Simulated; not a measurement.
Cell and atoms:

Space group I4/mmm (No. 139). a = 3.953 Å, b = 3.953 Å, c = 9.496 Å, α = 90.00°, β = 90.00°, γ = 90.00°
```csv
atom,site,symmetry,x,y,z
Ni,4d,-4m2,0.0000,0.5000,0.2500
P,4e,4mm,0.0000,0.0000,0.3750
Pr,2a,4/mmm,0.0000,0.0000,0.0000
```

**Interpret the file: composition, symmetry and coordination.**

The material is PrNi2P2. The symmetry is that of I4/mmm (No. 139), on a body-centred tetragonal lattice. The prototype is ThCr₂Si₂ type. It has 10 atoms to the cell (2 Pr, 4 Ni, 4 P). Every P atom has five Pr, four Ni and one P (3.04 to 3.56 Å to Pr, 2.31 Å to Ni, 2.37 Å to P) as neighbours. Pr bonds to ten P and eight Ni (3.04 to 3.56 Å to P, 3.09 Å to Ni). The bonds build a three-dimensional framework.

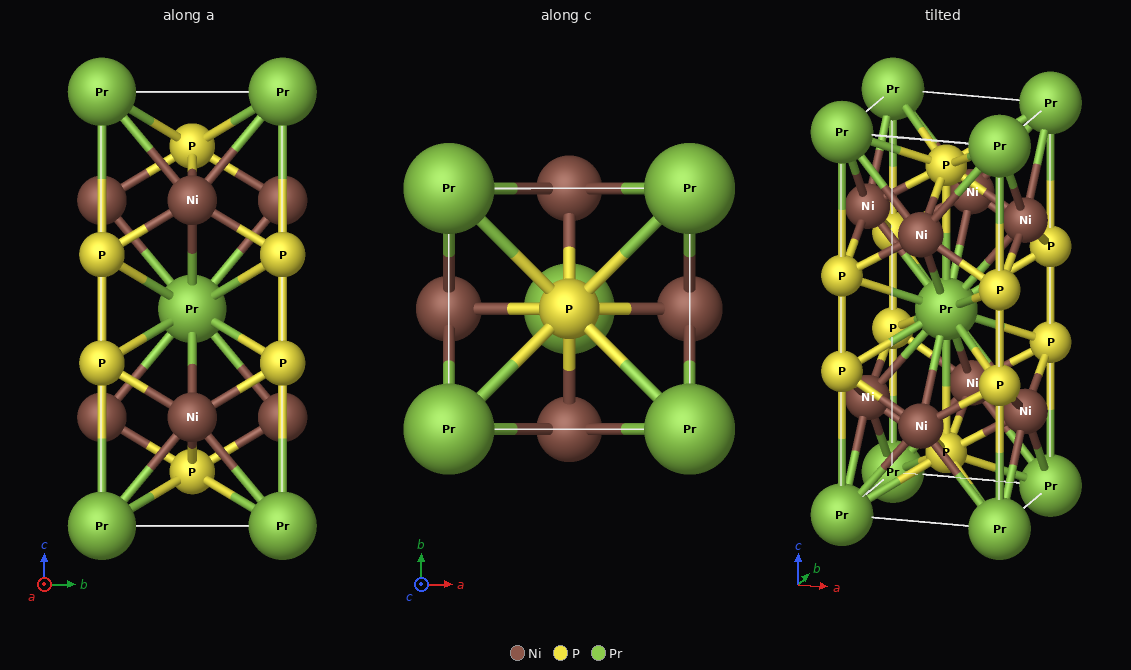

Structure drawing (ball-and-stick), viewed along the a axis, along the c axis and slightly off an axis. Atoms at the boundary of the conventional unit cell (the box) are drawn once for each face, edge or corner they touch.

What is drawn is a structure as deposited in the Crystallography Open Database, scaled to 100.1 % of the listed volume; it hasn't been relaxed. It was run through an electronic-structure code as a DFT input.

Run time: the run behind this (5 atoms in its input) took 30 min (wall time) on one thread (processor not recorded). The program was a development build.
